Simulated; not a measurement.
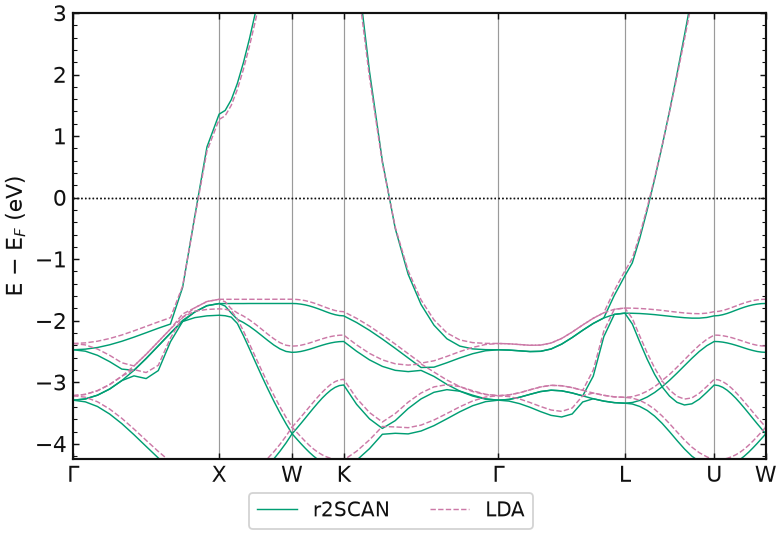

Band structures of fcc Cu, space group Fm-3m, 1 atom in the primitive cell (cubic a = 3.615 Å), by two methods on the same cell. Each is counted from its own Fermi level.

> How do the methods compare?

Both give a metal. Levels within 1 eV of the Fermi level in either run differ by 0.04 eV on average and by 0.07 eV at most (between L and U). Filled levels 1 to 5 eV under it lie 0.10 eV higher on average in LDA than in r2SCAN.

Settings. r2SCAN: all-electron LAPW, no spin polarisation, no spin-orbit coupling, 13×13×13 k mesh, Fermi-Dirac smearing of 0.05 eV. LDA: all-electron LAPW, no spin polarisation, no spin-orbit coupling, 13×13×13 k mesh, Fermi-Dirac smearing of 0.05 eV.

The cell is at −5 GPa in r2SCAN and −13 GPa in LDA.

Cost: of two timed runs behind this, the shorter took 5.7 s of wall time and the longer 5.9 s, on one thread of Intel Xeon 6975P-C (Granite Rapids) or Intel Xeon Platinum 8488C (Sapphire Rapids). The hosts were shared, so the times are rough. The program was a development build.
